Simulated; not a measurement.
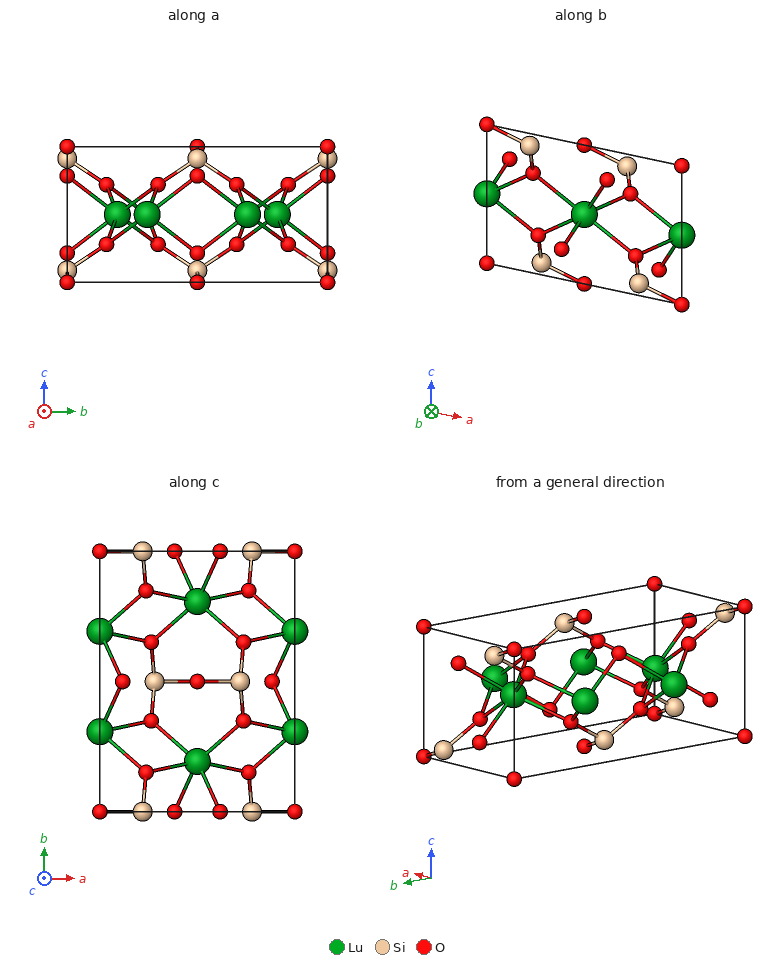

The figure gives a ball-and-stick picture of the atoms, viewed along the a axis, along the b axis, along the c axis and from a general direction. The edges of the conventional unit cell are marked.

The cell is given by a = 6.76 Å, b = 8.84 Å, c = 4.71 Å, α = 90.00°, β = 101.99°, γ = 90.00°.

Question: Formula?

Answer: Lu2Si2O7. The cell holds 4 Lu, 4 Si, 14 O, counting shared atoms by their share.

Question: Which Bravais lattice does it have?

Answer: Base-centred monoclinic.

Question: How do the bonded atoms link up through the crystal?

Answer: The bonds build a three-dimensional framework.

This is a measured structure from the Crystallography Open Database, not relaxed. The program was used for an electronic-structure calculation on it.

At this level of theory the cell isn't at rest (compressed, at 6 GPa), so its distances can differ from those at equilibrium, the more so the softer the solid.

Timing: the run behind this (11 atoms in its input) needed 27 s of wall time on one thread (processor not recorded). The program was a development build.
